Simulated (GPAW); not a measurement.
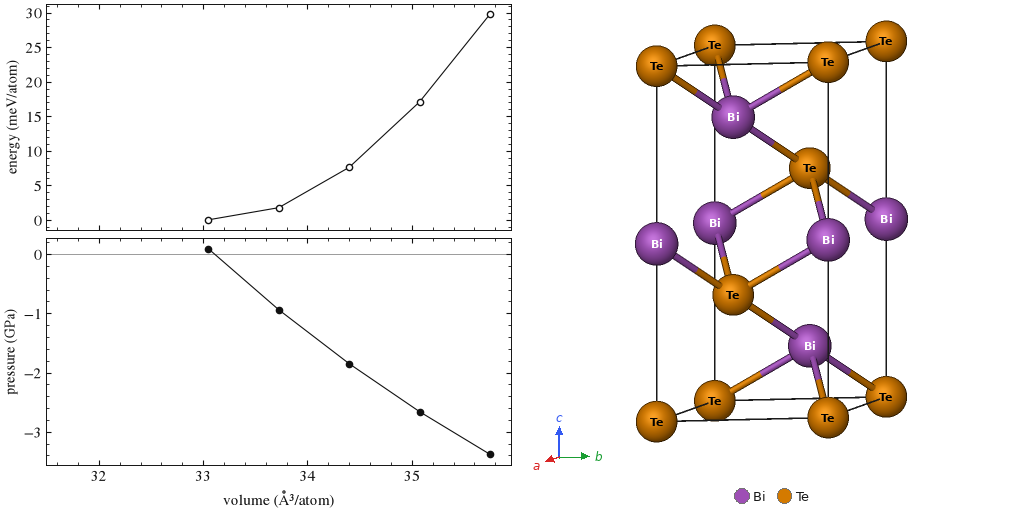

Plotted: energy and pressure against volume for BiTe, space group R-3m (No. 166). The conventional cell is drawn beside the plot.

Cell as given: a = 4.339 Å, b = 4.339 Å, c = 4.339 Å, α = 67.88°, β = 67.88°, γ = 67.88°; 2 atoms.

Method: PAW DFT in plane waves, on a grid or in atomic orbitals, no spin polarisation; energies at scaled volumes of the given cell, shape and fractions fixed, counted from the fit's minimum, third-order Birch-Murnaghan fit (GPAW 26.7.0). Level: r2SCAN.

- k mesh: 6×6×6
- occupations: Fermi–Dirac
- smearing width: 0.05 eV
- potentials: GPAW PAW data sets (gpaw data 1.2.1)
- wave cutoff: 600 eV
- program settings: basis pw

The points at volume 31.70 Å³/atom and 32.38 Å³/atom are left out of the plot. What values does the calculation give there?

```json
{"volume (Å³/atom)": "31.70", "energy (meV/atom)": "10.77", "pressure (GPa)": "2.52"}
{"volume (Å³/atom)": "32.38", "energy (meV/atom)": "2.83", "pressure (GPa)": "1.23"}
```

Keep in mind: the fit and the printed pressures may not fully agree, or the minimum may lie near the end of the range; spin-orbit coupling left out, heavy elements; the atomic fractions, and in a volume scan the shape, are frozen while scaling, which makes layered, chain and framework solids too stiff.

Cost: the r2SCAN equation of state behind this (2 atoms in its input) needed 8.5 min of wall time on one thread of Arm Neoverse V1. The host was shared, so the time is rough.
